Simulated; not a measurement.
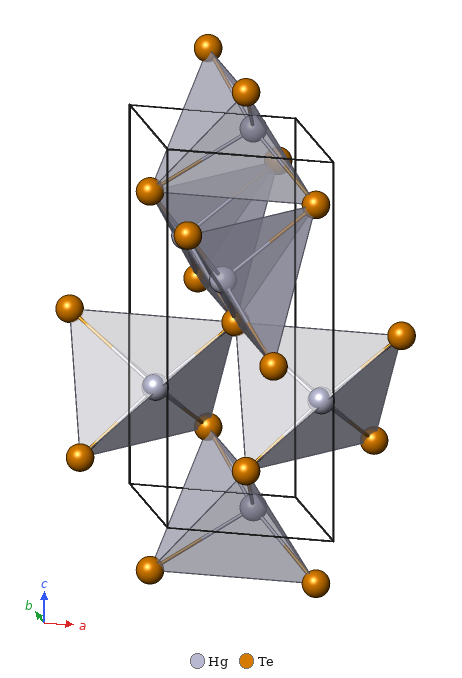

A polyhedral rendering, viewed slightly off an axis. The frame is the conventional unit cell; atoms at its boundary are shown with their periodic copies. Some atoms of the next cells are drawn as well.

HgTe, space group P3_221 (No. 154), a = 4.563 Å, b = 4.563 Å, c = 10.292 Å, α = 90.00°, β = 90.00°, γ = 120.00°. The structure was taken from a structure listed in the Materials Project. Earlier steps of the study may have refined or changed the cell and positions. The program was used for an electronic-structure calculation on it.

This one geometry was computed with an electronic-structure code (DFT, plane waves, PAW) at three levels of theory: PBE, HSE06 and r2SCAN.

**How does the band gap change with the level of theory?**

PBE: a gap of 0.55 eV, indirect; r2SCAN: a gap of 0.75 eV, indirect; HSE06: a gap of 1.02 eV, indirect.

**Collect the results in a table.**

| level | cutoff (eV) | k-mesh of the run's cell | gap (eV) | pressure (GPa) |
| --- | --- | --- | --- | --- |
| PBE | 420 | 6×6×4 | 0.55 | 2.3 |
| HSE06 | 420 | 6×6×2 | 1.02 | 0.8 |
| r2SCAN | 500 | 6×6×4 | 0.75 | 1.1 |

Gaps are taken on the k-mesh or band path of each run.

Wall time of the runs with 6 atoms in the input: PBE single point, 4.9 s; r2SCAN single point, 10 s; HSE06 single point, 2.7 min. They ran on 4 threads of Intel Xeon Platinum 8375C (Ice Lake). Each time covers all that its run computed. The hosts were shared, so the times are rough. The program was a development build.
